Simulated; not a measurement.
System: AlCu₃, space group P6_3/mmc (No. 194).

The given structure:
```
Al Cu
1.0
     5.15510    0.00000    0.00000
    -2.57760    4.46450    0.00000
     0.00000    0.00000    4.18870
Al Cu
2 6
Cartesian
  2.5775 1.4882 1.0472
  0.0000 2.9763 3.1415
  1.2792 0.7389 3.1415
  3.8753 0.7389 3.1415
  2.5773 2.9872 3.1415
  1.2983 3.7256 1.0472
  -1.2978 3.7256 1.0472
  0.0002 1.4773 1.0472
```

Calculation: volume, enthalpy and cell of a crystal along a series of hydrostatic pressures at zero temperature, keeping its symmetry; changes are against the given cell; the k mesh follows the cell and the gap; plane waves with PAW datasets, Γ-centred k mesh. Level: r2SCAN, no spin polarisation.

- wave cutoff: 500 eV
- occupations: Gaussian
- k mesh at zero pressure: 12×12×8
- smearing width at zero pressure: 0.1 eV

The change of b equals the change of a.

What does the calculation give for the volume change and change of a against applied pressure? The applied pressure takes the values −1, 0, 1, 4, 12, 25 GPa.

The volume change falls from 0.70 % at applied pressure −1 GPa to −11.60 % at 25 GPa. The change of a falls from 0.23 % at applied pressure −1 GPa to −4.04 % at 25 GPa. The solid is metallic at every point.

```json
{"applied pressure (GPa)": "-1", "volume change (%)": "0.70", "change of a (%)": "0.23"}
{"applied pressure (GPa)": "0", "volume change (%)": "0.00", "change of a (%)": "0.00"}
{"applied pressure (GPa)": "1", "volume change (%)": "-0.63", "change of a (%)": "-0.21"}
{"applied pressure (GPa)": "4", "volume change (%)": "-2.47", "change of a (%)": "-0.83"}
{"applied pressure (GPa)": "12", "volume change (%)": "-6.51", "change of a (%)": "-2.23"}
{"applied pressure (GPa)": "25", "volume change (%)": "-11.60", "change of a (%)": "-4.04"}
```

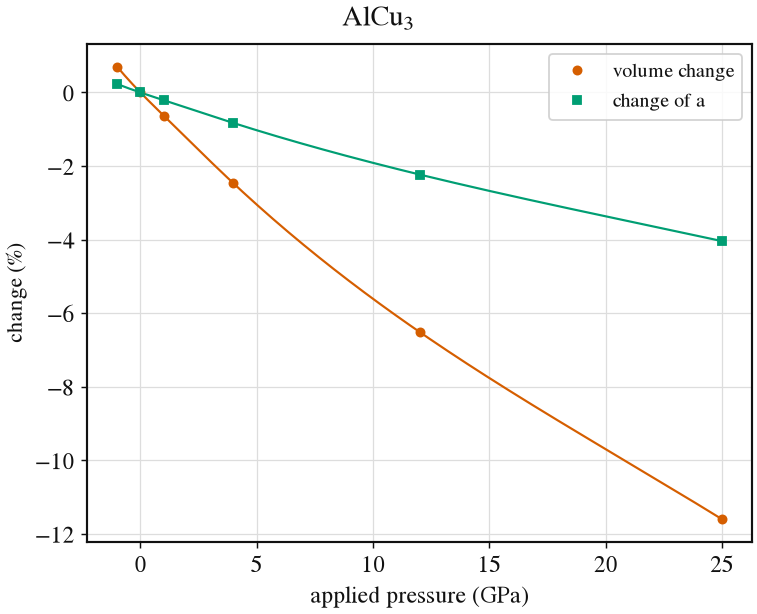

Cost: 6 timed runs behind this (inputs of 8 atoms) took 2 to 4.7 min of wall time each (median 4.1 min), on 2 threads of Intel Xeon at 2.5 GHz (Skylake/Cascade Lake) or virtual AMD Turin (Zen 5). Among them: r2SCAN cell relaxation, 2 min. Launch command: `dft run input.yaml --threads 2 --pin off --max-ram 5120MiB --backend cpu --events-out ev --progress --plain --runs-dir out`. The hosts were shared, so the times are rough. The program was a development build.
